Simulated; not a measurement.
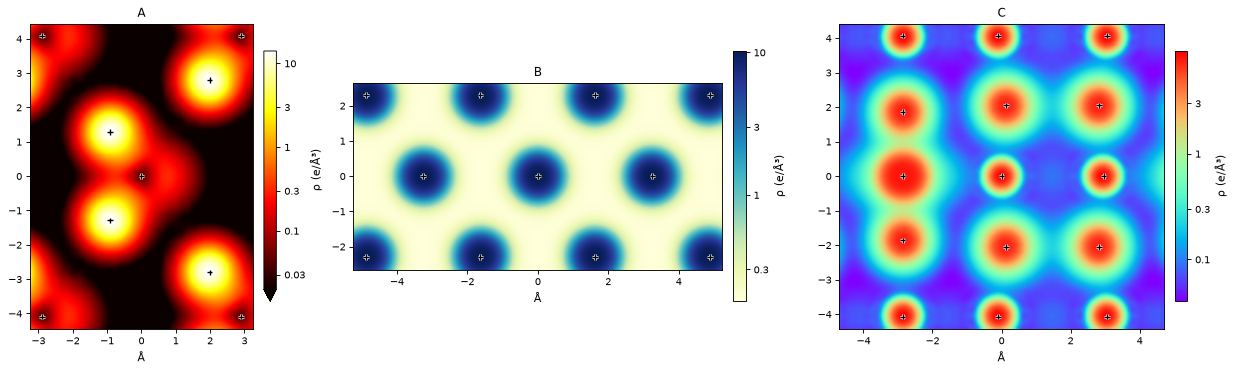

The valence electron density of 3 systems, each on a plane through atoms (crosses mark nuclei in the plane).

The calculation used DFT PBE, scalar-relativistic, plane waves, PAW.

System 1: Li$_{5}$OsO$_{6}$, the (101) plane of the conventional cell. Space group C2/m; a cell that goes back to a database of computed crystals (as listed there, or changed since), not necessarily the ambient phase; computed pressure about 4 GPa in this cell; spin-polarised.

```
Li Os O
1.0
     5.00289    0.00000    0.00000
     0.00000    8.68974    0.00000
    -1.65442    0.00000    4.68545
Li Os O
10 2 12
Direct
  0.00000 0.83003 0.00000
  0.50000 0.33003 0.00000
  0.00000 0.16997 0.00000
  0.50000 0.66997 0.00000
  0.00000 0.68221 0.50000
  0.50000 0.18221 0.50000
  0.00000 0.31779 0.50000
  0.50000 0.81779 0.50000
  0.00000 0.00000 0.50000
  0.50000 0.50000 0.50000
  0.00000 0.50000 0.00000
  0.50000 0.00000 0.00000
  0.26561 0.15575 0.76221
  0.76561 0.65575 0.76221
  0.23439 0.34425 0.23779
  0.73439 0.84425 0.23779
  0.23439 0.65575 0.23779
  0.73439 0.15575 0.23779
  0.26561 0.84425 0.76221
  0.76561 0.34425 0.76221
  0.22912 0.50000 0.77167
  0.72912 0.00000 0.77167
  0.27088 0.00000 0.22833
  0.77088 0.50000 0.22833
```

System 2: Ti, the (110) plane of the conventional cell. Space group Im-3m; computed without spin polarisation.

```yaml
crystal:
  lattice:
    - [3.25551, 0.00000, 0.00000]
    - [0.00000, 3.25551, 0.00000]
    - [0.00000, 0.00000, 3.25551]
  atoms:
    - { symbol: Ti, position: [0.00000, 0.00000, 0.00000] }
    - { symbol: Ti, position: [0.50000, 0.50000, 0.50000] }
```

System 3: SiF$_{4}$, the (101) plane of the conventional cell. Space group I-43m; a cell that goes back to a database of computed crystals (as listed there, or changed since), not necessarily the ambient phase.

```
Si F
1.0
     5.78843    0.00000    0.00000
     0.00000    5.78843    0.00000
     0.00000    0.00000    5.78843
Si F
2 8
Direct
  0.00000 0.00000 0.00000
  0.50000 0.50000 0.50000
  0.34270 0.65730 0.34270
  0.15730 0.15730 0.15730
  0.34270 0.34270 0.65730
  0.65730 0.34270 0.34270
  0.84270 0.15730 0.84270
  0.65730 0.65730 0.65730
  0.84270 0.84270 0.15730
  0.15730 0.84270 0.84270
```

Question: Which map belongs to which system?

Answer: Panel A is system 3, SiF$_{4}$: the plane holds Si and F. Si–F (1.58 Å): ρ is about 1.3 e/Å³ halfway. Panel B is system 2, Ti: the plane holds Ti. Ti–Ti (2.82 Å): ρ at the midpoint is about 0.19 e/Å³. Panel C is system 1, Li$_{5}$OsO$_{6}$: the plane holds Li, Os and O. Os–O (1.86 Å): the density is about 1.3 e/Å³ at the midpoint.

Wall-clock times: PBE cell relaxation, 6.7 s on 2 threads of Arm Neoverse V1; PBE single point (2 runs, 10 to 12 atoms), 6.7 to 60 s each on 1 to 2 threads of Arm Neoverse V2. Launch command of the longest: `dft run input.yaml --threads 2 --pin off --max-ram 3584MiB --backend cpu --events-out ev --progress --plain --runs-dir out`. This isn't a like-for-like benchmark. The hosts were shared, and the program was a development build.
